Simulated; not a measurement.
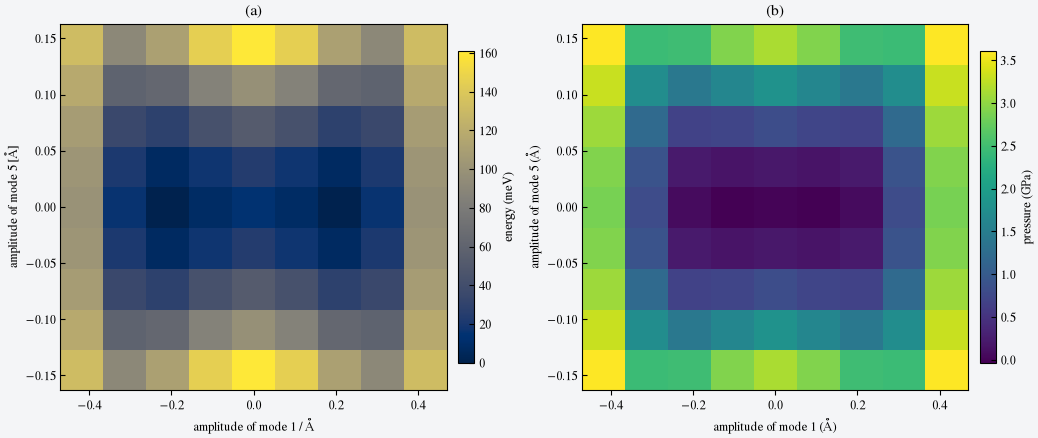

Cu (I4/mmm, No. 139; 2 atoms in the cell). The energy is mapped over two normal modes frozen in (zone-centre modes of the 2-atom cell of this scan, which folds in the wave vector (0, 0, 1/2) of the primitive cell). First axis: amplitude of mode 1 (54i cm⁻¹), largest displacement. Second axis: amplitude of mode 5 (174 cm⁻¹), largest displacement. Nothing is relaxed (the cell and all other modes fixed). The scan uses a 9 × 9 grid; 25 points were computed and 56 follow by symmetry. Points are written as (first, second). Energies are in meV per cell, from the lowest grid point. Computed with an electronic-structure code, DFT LDA, scalar-relativistic, plane waves, PAW. Settings: cutoff 520 eV, k-mesh 20×20×12 in the order of the run's cell vectors, gaussian smearing 0.15 eV, no spin polarisation.

Panel (a) is the energy and panel (b) the computed pressure on the same grid.

Drawn: one coloured cell a grid point.

How does the pressure vary over the map, and what is it at the lowest grid point?

It runs from −0.03 GPa at (−0.104 Å, 0.000 Å) to 3.61 GPa at (−0.418 Å, −0.145 Å). At the lowest grid point, (−0.209 Å, 0.000 Å), it is 0.07 GPa.

PAW datasets: the set soft_1.

Cost: the run behind this (2 atoms in its input) needed 12 min of wall time on 2 threads of Arm Neoverse V1. Launch command: `dft run input.yaml --threads 2 --pin off --max-ram 4096MiB --backend cpu --events-out ev --progress --plain --runs-dir out`. The host was shared, and the program was a development build.
